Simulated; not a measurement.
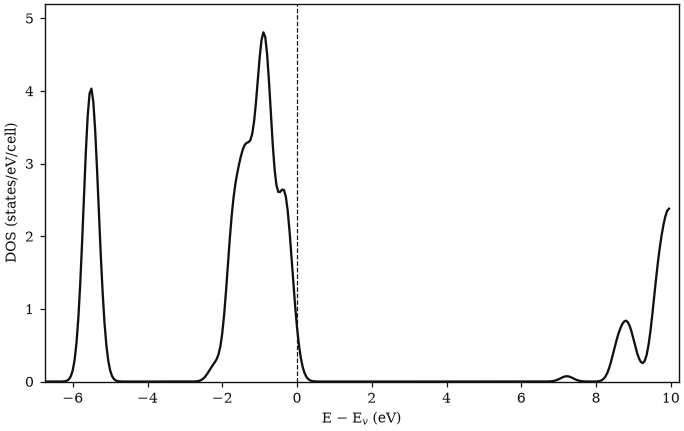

Write a caption that states what the plot shows.

Density of states of H3BrO, space group R3m, 5 atoms in the cell. DFT, dielectric-dependent PBE0 (fraction 1/eps_inf of PBE), plane waves, PAW, no spin polarisation, 4×4×4 k mesh. Energies are counted from the top of the valence band. The curve is built from the levels of the k mesh with Gaussians 0.4 eV wide, which also blur the band edges.

There is a gap; over the k points computed it is 7.22 eV (direct among those points). The upper group of valence states starts about 2.2 eV under the valence-band top, with a gap beneath it; it holds about 6 electrons a cell.

The atoms aren't at rest in this cell (largest force 0.5 eV/Å), so the relaxed material can differ.

Time and hardware: the run behind this (5 atoms in its input) took 37 s on 4 threads of Arm Neoverse V1, with a peak memory of 1 GiB. The host was shared, so the time is rough. The program was a development build.
